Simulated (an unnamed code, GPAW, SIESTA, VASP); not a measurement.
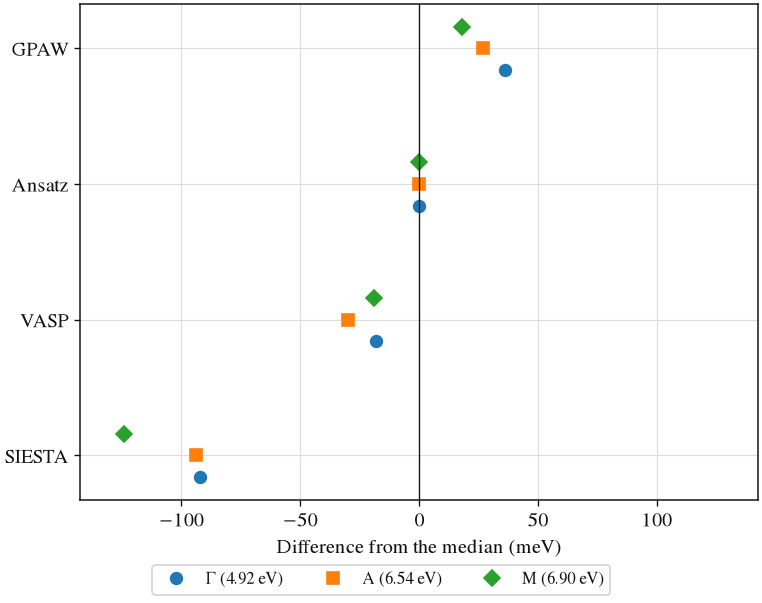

Lowest conduction level at each named k point, counted from the valence-band top at Γ, for SiO₂, space group P1, 6 atoms in the cell, atoms moved at random, drawn with an rms of 0.05 Å; a = 4.23 Å, b = 4.23 Å, c = 2.69 Å, α = 90.00°, β = 90.00°, γ = 90.00°. Four programs ran PBE (no spin polarisation, no spin-orbit coupling) on the same cell and 6×6×10 k mesh. The plot shows each result less the median of the plane-wave runs, which the legend gives. In reduced coordinates of the cell that was run, A is (0.5, 0.5, 0.5) and M is (0.5, 0.5, 0).

**What spread should one expect between these programs?**

The plane-wave programs (unnamed code, VASP and GPAW) agree within 58 meV at these points. SIESTA departs by up to −124 meV (at M).

```csv
program,kind,valence electrons,Γ (eV),A (eV),M (eV)
SIESTA,local basis,32,4.824,6.446,6.780
VASP,plane waves,32,4.898,6.510,6.885
unnamed code,plane waves,32,4.916,6.540,6.904
GPAW,plane waves,32,4.952,6.567,6.922
```

Settings. PseudoDojo 0.4 standard (PBE files), DZP (energy shift 0.003 Ry) basis, Fermi-Dirac smearing of 0.05 eV (SIESTA). VASP PAW PBE potentials, release 64 (Si, O), 520 eV cutoff, Fermi-Dirac smearing of 0.05 eV (VASP). Unnamed-code PAW, 420 eV cutoff, Fermi-Dirac smearing of 0.05 eV (unnamed code). GPAW PAW data sets (gpaw-data 1.2.1), 800 eV cutoff, Fermi-Dirac smearing of 0.05 eV (GPAW 26.7.0).

LDA, GGA and most meta-GGA functionals understate gaps. The cell comes from a database of computed structures, and whether it is the stable form of this composition wasn't checked. SIESTA: the basis of atomic orbitals isn't converged, which shifts gaps and empty levels.

Time and hardware:

|  | unnamed code | VASP | GPAW | SIESTA |
| --- | --- | --- | --- | --- |
| wall time | 4.3 s | – | – | – |
| run on | 2 threads | 1 core | 1 thread | 1 thread |
| processor | Intel Xeon Gold 6455B (Sapphire Rapids) | Intel Xeon Platinum 8259CL (Skylake/Cascade Lake) | Intel Xeon Platinum 8488C (Sapphire Rapids) | Arm Neoverse V2 |
| launch command | `dft run input.yaml --threads 2 --pin off --max-ram 5120MiB --backend cpu --events-out ev --progress --plain --runs-dir out` | `mpirun -np 1 vasp_std > vasp.out` | `OMP_NUM_THREADS=1 python run.py` | `siesta SiO2.fdf > SiO2.out 2>&1` |

Timed once on a host shared with other jobs, which can slow it. A time includes anything else that the run computed. The unnamed code was a development build.
